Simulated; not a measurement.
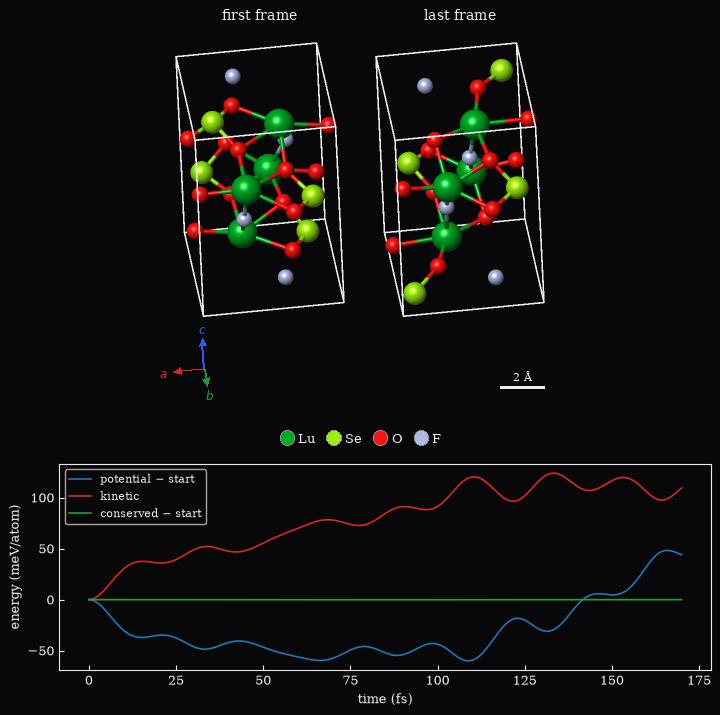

A Born-Oppenheimer molecular dynamics run of a 24-atom cell of LuSeO₃F, 170 fs long. It starts from the last geometry of an earlier run. The picture is a ball-and-stick view of the reduced simulation cell, seen from a free direction. Bonds to atoms that aren't drawn are left out. Lengths and directions refer to the drawn axes.

These are results of an electronic-structure code, DFT PBEsol, scalar-relativistic, plane waves, PAW, not measurements. Set-up: plane-wave cutoff 420 eV; k-point mesh 1 × 1 × 2; Fermi-Dirac smearing 0.05 eV; Nosé-Hoover thermostat (NVT); set temperature 1170 K; time step 1 fs; atoms at rest at the start; thermostat time 100.0 fs.

The input:
```yaml
crystal:
  lattice:
    - [-4.299401, -6.926747, 0.0]
    - [4.299401, -6.926747, 0.0]
    - [-0.601424, 0.0, 6.500459]
  atoms:
    - { symbol: Lu, position: [0.10853329, 0.63635147, 0.611105] }
    - { symbol: Lu, position: [0.91323788, 0.3525043, 0.35993918] }
    - { symbol: Se, position: [0.76945384, 0.49395661, 0.84543998] }
    - { symbol: Se, position: [0.21091723, 0.56966609, 0.12409643] }
    - { symbol: O, position: [0.06046411, 0.70118953, 0.95180629] }
    - { symbol: O, position: [0.90734809, 0.35829077, 0.03087629] }
    - { symbol: O, position: [0.94549272, 0.48823332, 0.68987348] }
    - { symbol: O, position: [0.22198514, 0.70348308, 0.32512477] }
    - { symbol: O, position: [0.10549043, 0.46719553, 0.31881498] }
    - { symbol: O, position: [0.71605548, 0.35863566, 0.66779642] }
    - { symbol: F, position: [0.3121916, 0.37803148, 0.71816936] }
    - { symbol: F, position: [0.69014444, 0.6272239, 0.35803216] }
    - { symbol: Lu, position: [0.57198176, 0.16266348, 0.6516704] }
    - { symbol: Lu, position: [0.41063843, 0.83736507, 0.3704455] }
    - { symbol: Se, position: [0.33735136, 0.89774613, 0.84286315] }
    - { symbol: Se, position: [0.67525274, 0.06688995, 0.16828828] }
    - { symbol: O, position: [0.54475826, 0.21090774, 1.00391223] }
    - { symbol: O, position: [0.44422179, 0.78491711, 0.03353015] }
    - { symbol: O, position: [0.50750112, 0.91686806, 0.71236759] }
    - { symbol: O, position: [0.71377439, 0.21978145, 0.33742154] }
    - { symbol: O, position: [0.50871688, 0.06430469, 0.32793515] }
    - { symbol: O, position: [0.34258062, 0.71880409, 0.6792295] }
    - { symbol: F, position: [0.83114248, 0.90837484, 0.6172485] }
    - { symbol: F, position: [0.13979343, 0.07749891, 0.38355246] }
basis:
  ecutwfc: 420.0
kpoints:
  mp_grid: { grid: [1, 1, 2] }
hamiltonian:
  xc: pbesol
scf:
  occupations: { method: fermi_dirac, width: 0.05 }
  lower_state_search: "off"
  max_iter: 76
md:
  timestep: 1
  n_steps: 170
  ensemble: nvt_nose_hoover
  temperature: 1170.0
  initial_velocities: zero
  seed: 646999
  nose_hoover: { tau: 100.0, chain_length: 1 }
```

Run as
```bash
dft run input.yaml --threads 1 --pin off --max-ram 3072MiB --backend cpu --events-out ev --progress --plain --runs-dir out
```

Question: Is this trajectory numerically sound?

Answer: The conserved quantity stays between −0.1 and 0.086 meV per atom of its start. A straight-line fit has a slope that amounts to +0.097 meV per atom over 170 fs (0.1 % of the mean kinetic energy), and the ripple about it is 0.1 % of the kinetic energy's fluctuation. With a drift under 2 % and a ripple under 7 %, the integration is accurate. The atoms start at rest, so the thermostat has only the motion that the forces set off to work on. Over the second half the temperature averages 857 K (spread ±90 K). The potential energy is still drifting at the end, so the run hasn't reached equilibrium. The potential energy in the second half lies on average 17.9 meV per atom below the first frame.

Cost: 26 min on 1 thread of Arm Neoverse V1 (shared host), peak memory 0.79 GiB.
